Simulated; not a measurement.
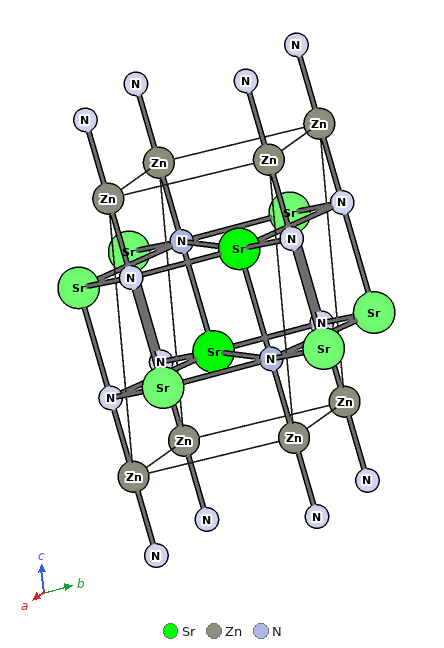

Structure drawing (ball-and-stick), viewed slightly off an axis. The frame is the simulation cell; atoms at its boundary are shown with their periodic copies. Every bond is drawn to its end, so some atoms lie outside the box, in fainter colours.

Results below were computed with an electronic-structure code, DFT, PAW plane waves, r2SCAN; the settings were a kinetic-energy cutoff of 500 eV, k-points on a 7×7×7 grid, Fermi-Dirac smearing of 0.012 eV, no spin polarisation.

### How charged are the atoms, by the Bader scheme?

Sr +1.46 e; Zn +0.52 e; N -1.72 e.

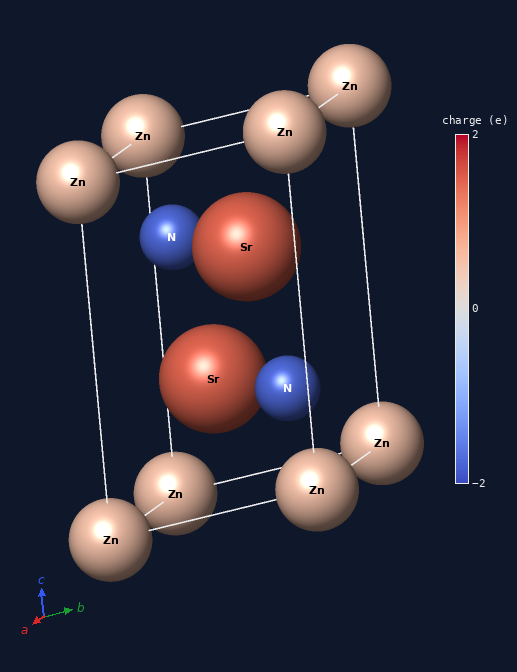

The atoms coloured by those charges.

It goes back to a structure as deposited in the Crystallography Open Database, scaled to 101.9 % of the listed volume. The geometry is the end of a relaxation with DFT, PAW plane waves, r2SCAN.

Cost: the run behind this (5 atoms in its input) took 57 s of wall time on 2 threads (processor not recorded). Launch command: `dft run input.yaml --threads 2 --pin off --max-ram 2560MiB --backend cpu --events-out ev --progress --plain --runs-dir out`. The program was a development build.
